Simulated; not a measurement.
# Run report: Al₅Ga₄N₇ (charge −1), geometry relaxation (part 3 of 3)

Al₅Ga₄N₇ (defect cell, 16 atoms in the cell, total charge −1); DFT PBE, scalar-relativistic, plane waves, PAW, spin-polarised; cutoff 420 eV, 4×4×4 k-mesh, Gaussian smearing of 0.01 eV, collinear spins. The structure derives from a Materials Project entry. It belongs to a series of runs on one base structure; here: Al on a N site (c), charge -1, atoms relaxed at the host's cell.

Geometry of the input (Å; fractional positions):
```
0.0000  0.0000  5.1428
6.3444  -0.0000  0.0000
-3.1722  5.4944  0.0000
Al 0.9733  0.5199  0.5399
Al 0.9733  0.5199  -0.0199
Al 0.9767  0.0000  0.5000
Al 0.9733  -0.0399  -0.0199
Ga 0.6670  0.3333  0.1667
Ga 0.4745  0.3297  0.6649
Ga 0.4745  0.8351  0.1703
Ga 0.4745  0.8351  0.6649
Al 0.2032  0.3333  0.1667
N  0.0982  0.3266  0.6633
N  0.0982  0.8367  0.1734
N  0.0982  0.8367  0.6633
N  0.6171  0.5134  0.5268
N  0.6171  0.5134  -0.0134
N  0.6093  0.0000  0.5000
N  0.6171  -0.0268  -0.0134
```

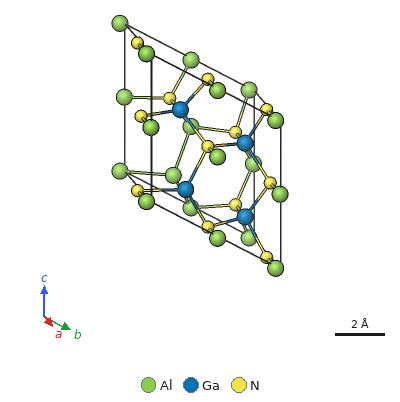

**Figure 1.** The geometry at step 3 of the log (ball-and-stick view of the cell of the calculation, seen slightly off an axis).

## Output, continued
```
  k-point 2 ↑: bands = ["-6.7577", "-6.5229", "-6.1576", "-6.1118", "-5.8864", "-5.7977", "-5.6898", "-4.7717", "-4.7568", "-4.7412", "-4.6846", "-4.6486", "-4.6379", "-4.6310", "-4.6068", "-4.5785", "-4.5764", "-4.5137", "-4.4731", "-4.3893", "-4.3816", "-4.3670", "-4.0717", "-3.5792", "-3.5404", "-3.2462", "-3.0273", "2.0542", "2.4433", "2.9305", "3.1085", "3.5291", "4.1250", "4.2175", "4.4942", "4.5783", "4.6695", "5.0581", "5.2952", "5.4330", "5.8368", "6.2870", "6.4063", "6.7534", "6.9966", "7.6435", "7.7775", "7.8548", "7.9790", "9.6373", "10.2554", "11.3366", "13.0076", "13.3841", "13.7421", "13.8871", "14.3062", "15.1676", "15.3566", "15.7662", "15.8501", "16.3754", "16.3991", "16.8591", "17.1380", "17.5043", "17.7936", "18.4030"]
  k-point 12 ↓: bands = ["-6.4537", "-6.2810", "-6.1706", "-6.0574", "-5.9875", "-5.7730", "-5.5859", "-4.7794", "-4.7576", "-4.7276", "-4.7007", "-4.6657", "-4.6441", "-4.6326", "-4.5978", "-4.5797", "-4.5398", "-4.5136", "-4.4879", "-4.4383", "-4.3550", "-4.3095", "-4.1838", "-4.1334", "-3.8499", "-3.5955", "-2.9389", "1.8647", "2.5040", "2.9769", "3.1298", "3.2493", "3.9524", "4.1097", "4.3611", "4.6088", "5.4301", "5.9822", "6.1915", "6.2859", "6.3820", "6.4279", "6.5404", "6.7231", "6.7929", "6.9148", "7.1223", "7.3125", "7.5963", "10.1776", "10.8336", "11.1606", "13.5044", "13.7757", "13.9487", "14.0428", "14.3646", "14.5298", "14.9154", "15.4822", "15.7655", "16.1324", "16.3190", "16.6539", "16.8949", "17.1643", "17.7257", "17.8383"]
--- Relaxed structure (4 steps of the walk, 4 accepted, 0 SCFs on fresh bases) ---
  F+E_penalty+E_count = -20501.38203644 eV   max|allowed force component| = 5.890e-3 eV/Å
  atoms:
    - { symbol: Al, position: [0.976418994075504, 0.5167954569964301, 0.5335909139928602] }
    - { symbol: Al, position: [0.976418994075504, 0.51679545699643, -0.016795456996430067] }
    - { symbol: Al, position: [0.9769512577308355, -2.7755575615628914e-17, 0.5000000000000001] }
    - { symbol: Al, position: [0.976418994075504, -0.033590913992860134, -0.016795456996430067] }
    - { symbol: Ga, position: [0.6665850084278, 0.33333333333333337, 0.1666666666666667] }
    - { symbol: Ga, position: [0.4726921233126854, 0.33225939365551593, 0.666129696827758] }
    - { symbol: Ga, position: [0.4726921233126854, 0.8338703031722422, 0.1677406063444841] }
    - { symbol: Ga, position: [0.4726921233126854, 0.8338703031722421, 0.6661296968277579] }
    - { symbol: Al, position: [0.2001043505648873, 0.33333333333333337, 0.1666666666666667] }
    - { symbol: N, position: [0.09632343835514201, 0.32679160788725264, 0.6633958039436263] }
    - { symbol: N, position: [0.09632343835514201, 0.8366041960563739, 0.17320839211274736] }
    - { symbol: N, position: [0.09632343835514201, 0.8366041960563737, 0.6633958039436263] }
    - { symbol: N, position: [0.6191734756552861, 0.5150126343178103, 0.5300252686356206] }
    - { symbol: N, position: [0.6191734756552861, 0.5150126343178105, -0.015012634317810315] }
    - { symbol: N, position: [0.608135329180625, -2.7755575615628914e-17, 0.5000000000000001] }
    - { symbol: N, position: [0.6191734756552861, -0.03002526863562074, -0.015012634317810311] }
--- Löwdin populations: 16 sites ---
  site symbol       q [e]    m [muB]
     0     Al      2.1860     0.0021
     1     Al      2.1860     0.0021
     2     Al      1.8823    -0.0002
     3     Al      2.1860     0.0021
     4     Ga     12.6613    -0.0005
     5     Ga     12.2694    -0.0001
     6     Ga     12.2694    -0.0001
     7     Ga     12.2694    -0.0001
     8     Al      3.3212     0.0090
     9      N      5.9649     0.0022
    10      N      5.9649     0.0022
    11      N      5.9649     0.0022
    12      N      5.8470     0.0008
    13      N      5.8470     0.0008
    14      N      5.8441    -0.0001
    15      N      5.8470     0.0008
  spilling = 0.004748 (of n_electrons = 103.000000)
```

## File populations.tsv
```
# site	symbol	l	j	q_up	q_dn
# orbitals = lowdin
# n_electrons = 103.000000
# spilling = 0.004748
0	Al	0_3S	-	0.300550	0.300115
0	Al	1_3P	-	0.793499	0.791866
1	Al	0_3S	-	0.300550	0.300115
1	Al	1_3P	-	0.793499	0.791866
2	Al	0_3S	-	0.286124	0.286171
2	Al	1_3P	-	0.654926	0.655122
3	Al	0_3S	-	0.300550	0.300115
3	Al	1_3P	-	0.793499	0.791866
4	Ga	0_4S	-	0.428562	0.428684
4	Ga	1_4P	-	0.914097	0.914547
4	Ga	2_3D	-	4.987727	4.987703
5	Ga	0_4S	-	0.407442	0.407471
5	Ga	1_4P	-	0.739017	0.739108
5	Ga	2_3D	-	4.988182	4.988177
6	Ga	0_4S	-	0.407442	0.407471
6	Ga	1_4P	-	0.739017	0.739108
6	Ga	2_3D	-	4.988182	4.988177
7	Ga	0_4S	-	0.407442	0.407471
7	Ga	1_4P	-	0.739017	0.739108
7	Ga	2_3D	-	4.988182	4.988177
8	Al	0_3S	-	0.480516	0.480283
8	Al	1_3P	-	1.184591	1.175779
9	N	0_2S	-	0.718085	0.717905
9	N	1_2P	-	2.265489	2.263442
10	N	0_2S	-	0.718085	0.717905
10	N	1_2P	-	2.265489	2.263442
11	N	0_2S	-	0.718085	0.717905
11	N	1_2P	-	2.265489	2.263442
12	N	0_2S	-	0.724639	0.724567
12	N	1_2P	-	2.199275	2.198511
13	N	0_2S	-	0.724639	0.724567
13	N	1_2P	-	2.199275	2.198511
14	N	0_2S	-	0.706217	0.706242
14	N	1_2P	-	2.215788	2.215841
15	N	0_2S	-	0.724639	0.724567
15	N	1_2P	-	2.199275	2.198511
```

## Trajectory as extended XYZ (Å, eV, eV/Å), 4 frames, from step=1 to step=4
```
16
Lattice="0.0000 0.0000 5.1428 6.3444 -0.0000 0.0000 -3.1722 5.4944 0.0000" Properties=species:S:1:pos:R:3:forces:R:3 step=1 energy=-20501.30304
Al    1.5861    2.9662    5.0055    0.0000  -0.7926   0.3682
Al    3.3619   -0.1095    5.0055   -0.6864   0.3963   0.3682
Al   -1.5861    2.7472    5.0229    0.0000   0.0000   0.2027
Al   -0.1897   -0.1095    5.0055    0.6864   0.3963   0.3682
Ga    1.5861    0.9157    3.4300    0.0000   0.0000   0.3355
Ga   -0.0172    3.6530    2.4402    0.3106   0.1793  -0.1566
Ga    4.7583    0.9356    2.4402    0.0000  -0.3586  -0.1566
Ga    3.1895    3.6530    2.4402   -0.3106   0.1793  -0.1566
Al    1.5861    0.9157    1.0451    0.0000   0.0000  -0.8520
N    -0.0320    3.6445    0.5052   -0.0640  -0.0369  -0.1133
N     4.7583    0.9526    0.5052    0.0000   0.0739  -0.1133
N     3.2042    3.6445    0.5052    0.0640  -0.0369  -0.1133
N     1.5861    2.8947    3.1737    0.0000   0.3914  -0.0136
N     3.2999   -0.0737    3.1737    0.3389  -0.1957  -0.0136
N    -1.5861    2.7472    3.1335    0.0000   0.0000   0.0602
N    -0.1277   -0.0737    3.1737   -0.3389  -0.1957  -0.0136
16
Lattice="0.0000 0.0000 5.1428 6.3444 -0.0000 0.0000 -3.1722 5.4944 0.0000" Properties=species:S:1:pos:R:3:forces:R:3 step=2 energy=-20501.37674
Al    1.5861    2.9403    5.0188    0.0000  -0.1746   0.0890
Al    3.3394   -0.0965    5.0188   -0.1512   0.0873   0.0890
Al   -1.5861    2.7472    5.0203    0.0000   0.0000   0.0932
Al   -0.1672   -0.0965    5.0188    0.1512   0.0873   0.0890
Ga    1.5861    0.9157    3.4301    0.0000   0.0000   0.0271
Ga   -0.0093    3.6576    2.4331    0.1275   0.0736  -0.0225
Ga    4.7583    0.9265    2.4331    0.0000  -0.1472  -0.0225
Ga    3.1815    3.6576    2.4331   -0.1275   0.0736  -0.0225
Al    1.5861    0.9157    1.0270    0.0000   0.0000  -0.0921
N    -0.0316    3.6447    0.4983   -0.0164  -0.0095  -0.0434
N     4.7583    0.9523    0.4983    0.0000   0.0189  -0.0434
N     3.2038    3.6447    0.4983    0.0164  -0.0095  -0.0434
N     1.5861    2.9059    3.1838    0.0000   0.1415  -0.0503
N     3.3096   -0.0793    3.1838    0.1226  -0.0708  -0.0503
N    -1.5861    2.7472    3.1261    0.0000   0.0000   0.0532
N    -0.1374   -0.0793    3.1838   -0.1226  -0.0708  -0.0503
16
Lattice="0.0000 0.0000 5.1428 6.3444 -0.0000 0.0000 -3.1722 5.4944 0.0000" Properties=species:S:1:pos:R:3:forces:R:3 step=3 energy=-20501.38194
Al    1.5861    2.9318    5.0218    0.0000   0.0058   0.0009
Al    3.3321   -0.0923    5.0218    0.0050  -0.0029   0.0009
Al   -1.5861    2.7472    5.0231    0.0000   0.0000   0.0169
Al   -0.1599   -0.0923    5.0218   -0.0050  -0.0029   0.0009
Ga    1.5861    0.9157    3.4288    0.0000   0.0000  -0.0160
Ga   -0.0052    3.6599    2.4305    0.0107   0.0062   0.0141
Ga    4.7583    0.9218    2.4305    0.0000  -0.0123   0.0141
Ga    3.1775    3.6599    2.4305   -0.0107   0.0062   0.0141
Al    1.5861    0.9157    1.0276    0.0000   0.0000   0.0351
N    -0.0308    3.6452    0.4954   -0.0069  -0.0040  -0.0064
N     4.7583    0.9513    0.4954    0.0000   0.0080  -0.0064
N     3.2030    3.6452    0.4954    0.0069  -0.0040  -0.0064
N     1.5861    2.9115    3.1852    0.0000   0.0148  -0.0210
N     3.3145   -0.0822    3.1852    0.0128  -0.0074  -0.0210
N    -1.5861    2.7472    3.1268    0.0000   0.0000   0.0015
N    -0.1423   -0.0822    3.1852   -0.0128  -0.0074  -0.0210
16
Lattice="0.0000 0.0000 5.1428 6.3444 -0.0000 0.0000 -3.1722 5.4944 0.0000" Properties=species:S:1:pos:R:3:forces:R:3 step=4 energy=-20501.38204
Al    1.5861    2.9318    5.0215    0.0000   0.0007  -0.0005
Al    3.3321   -0.0923    5.0215    0.0006  -0.0004  -0.0005
Al   -1.5861    2.7472    5.0242    0.0000   0.0000   0.0006
Al   -0.1598   -0.0923    5.0215   -0.0006  -0.0004  -0.0005
Ga    1.5861    0.9157    3.4281    0.0000   0.0000   0.0011
Ga   -0.0051    3.6600    2.4310   -0.0010  -0.0006   0.0009
Ga    4.7583    0.9216    2.4310    0.0000   0.0011   0.0009
Ga    3.1773    3.6600    2.4310    0.0010  -0.0006   0.0009
Al    1.5861    0.9157    1.0291    0.0000   0.0000   0.0009
N    -0.0311    3.6450    0.4954    0.0051   0.0029  -0.0030
N     4.7583    0.9517    0.4954    0.0000  -0.0059  -0.0030
N     3.2033    3.6450    0.4954   -0.0051   0.0029  -0.0030
N     1.5861    2.9122    3.1843    0.0000  -0.0002   0.0024
N     3.3151   -0.0825    3.1843   -0.0002   0.0001   0.0024
N    -1.5861    2.7472    3.1275    0.0000   0.0000  -0.0017
N    -0.1429   -0.0825    3.1843    0.0002   0.0001   0.0024
```

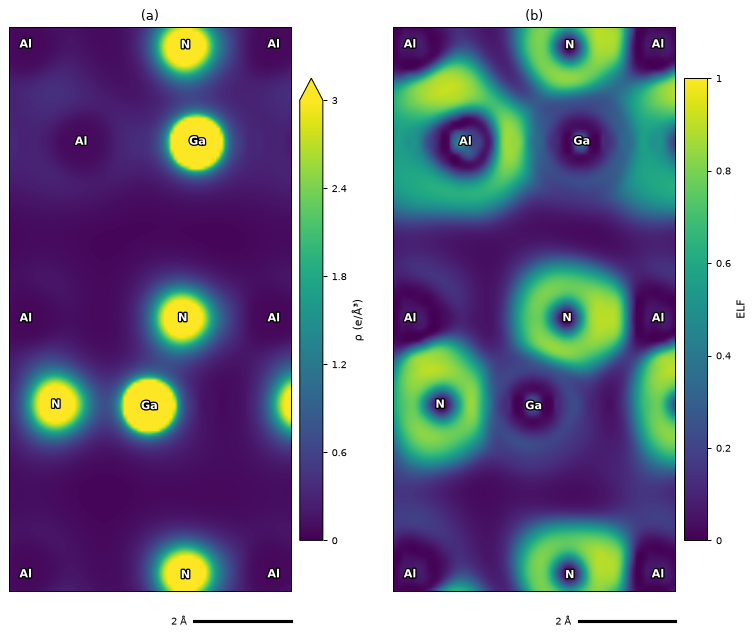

**Figure 2.** (a) valence pseudo-density; (b) ELF on the (011) plane of the calculation cell. The section cuts through Al, Ga and N sites. Al–N (1.84 Å): the density is about 0.76 e/Å³ at the midpoint; the ELF is about 0.85 at the midpoint. Ga–N (1.94 Å): ρ at the midpoint is about 0.75 e/Å³; the ELF is about 0.50 at the midpoint. Al–Al (2.32 Å): ρ at the midpoint is about 0.42 e/Å³, a local maximum along the line; the ELF peaks at about 0.90 between the atoms, which marks a shared electron pair. Al–N (1.90 Å): the density is about 0.7 e/Å³ at the midpoint; the ELF peaks at about 0.90 between the atoms (a shared but strongly polarised pair). Ga–N (1.94 Å): the density is about 0.75 e/Å³ at the midpoint; the ELF is about 0.50 at the midpoint. Away from the nuclei the density in this plane falls to 0.04 e/Å³ at its lowest. The fields are those of the smooth PAW valence density.

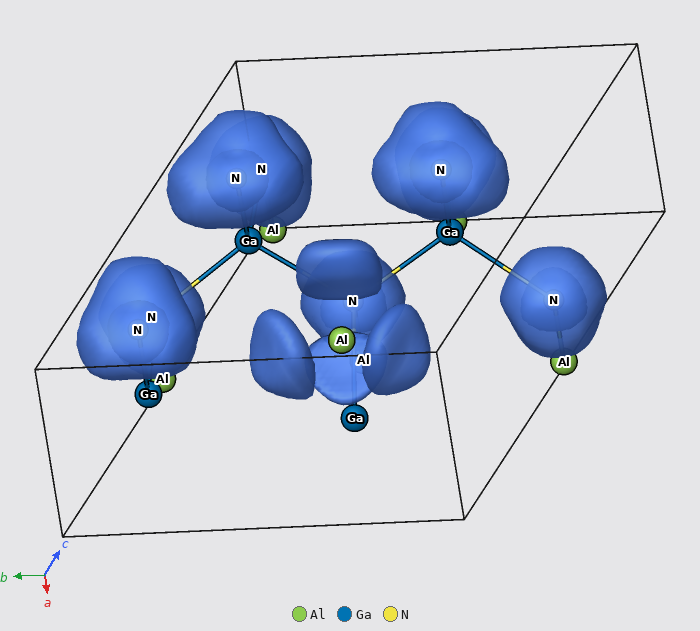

**Figure 3.** Isosurface of the electron localisation function at 0.75 (blue), seen at an oblique angle. Only the valence region is drawn (cores and ρ < 0.01 e/Å³ removed). Sticks mark near contacts. The outline is the calculation cell. Along the contacts the grid gives the following. Al–N (1.84 Å): the ELF is about 0.85 at the midpoint. Ga–N (1.91 Å): the ELF is about 0.45 at the midpoint.

Timing: the PBE relaxation behind this (16 atoms in its input) took 92 s (wall time) on 4 threads of Intel Xeon at 2.5 GHz (Skylake/Cascade Lake), with a peak memory of 0.76 GiB. The command was `dft run input.yaml --threads 4 --pin off --max-ram 10240MiB --backend cpu --events-out ev --progress --plain --runs-dir out`. The machine was shared, so the time is rough. The program was a development build.
